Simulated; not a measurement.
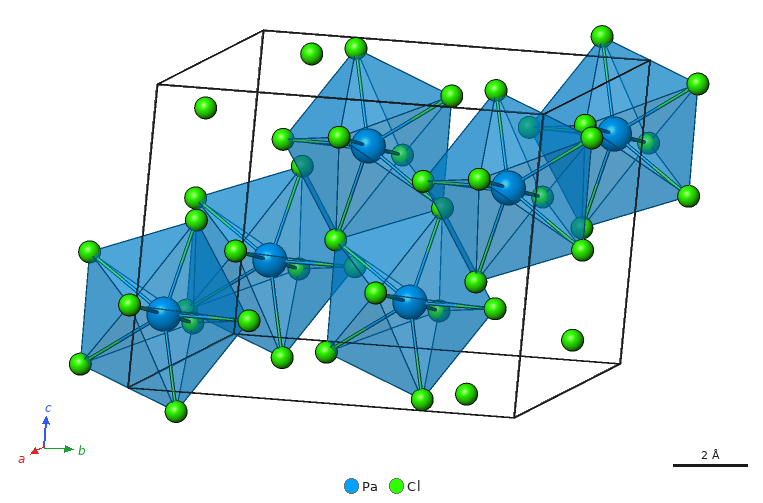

The image is a polyhedral drawing of a crystal, viewed slightly off an axis. Lines trace the edges of the conventional unit cell. Some atoms of the next cells are drawn as well.

Lattice: a = 7.97 Å, b = 11.35 Å, c = 8.36 Å, α = 90.00°, β = 105.40°, γ = 90.00°.

The composition is PaCl5.

> To which lattice type does it belong?

Base-centred monoclinic.

> Which atoms are bonded to Pa?

Seven Cl at about 2.5 to 2.8 Å.

> Describe the connectivity.

The bonds build PaCl5 chains along [001].

The structure comes from a structure as deposited in the Crystallography Open Database. The atoms were relaxed in a fixed cell with the program, DFT, PBE, plane-wave PAW, scalar-relativistic.

Cost: the run behind this (12 atoms in its input) took 44 s (wall time) on one thread (processor not recorded). The program was a development build.
